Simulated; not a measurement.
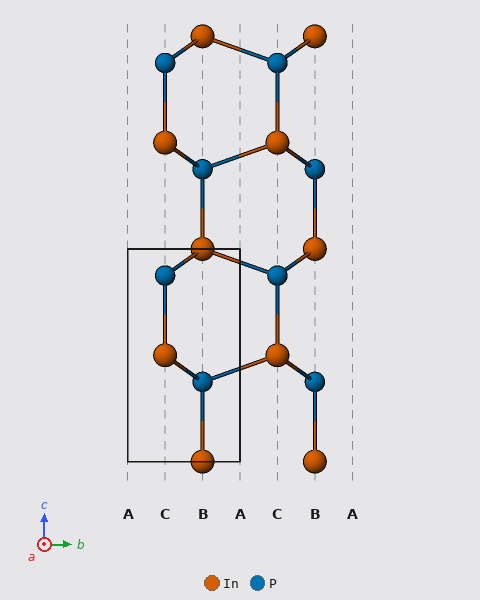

Projection along an edge of the hexagonal mesh, stacking direction c upwards. The dashed lines mark the three columns A (0, 0), B (1/3, 2/3) and C (2/3, 1/3). The sequence starts with the first layer at or above the cell's origin.

InP (space group P6_3mc, No. 186): the end point of a relaxation with the program, DFT PBE, scalar-relativistic, plane waves, PAW.

Read off the stacking sequence over one period.

In(B) – P(B) – In(C) – P(C) (four layers in 6.90 Å).

How are the P layers alone stacked?

P layers alone: BC, the hexagonal close-packed type.

Which positions between or in the P layers do the other atoms fill?

In: two tetrahedral sites (per hexagonal cell).

What short polytype symbol fits?

Polytype symbol 2H, the symbol of a tetrahedral polytype (number of double layers in the repeat and lattice).

Heights of the layers:

```json
{"layer": "1", "atoms (column)": "In(B)", "height (Å)": "0.00", "to next (Å)": "2.59"}
{"layer": "2", "atoms (column)": "P(B)", "height (Å)": "2.59", "to next (Å)": "0.86"}
{"layer": "3", "atoms (column)": "In(C)", "height (Å)": "3.45", "to next (Å)": "2.59"}
{"layer": "4", "atoms (column)": "P(C)", "height (Å)": "6.04", "to next (Å)": "0.86"}
```

A run of the PBE cell relaxation behind this (4 atoms in its input) took 35 s of wall time on one thread of Intel Xeon Platinum 8488C (Sapphire Rapids), with a peak memory of 0.44 GiB. The command was `dft run input.yaml --threads 1 --pin off --max-ram 2560MiB --backend cpu --events-out ev --progress --plain --runs-dir out`. The host was shared, and the program was a development build.
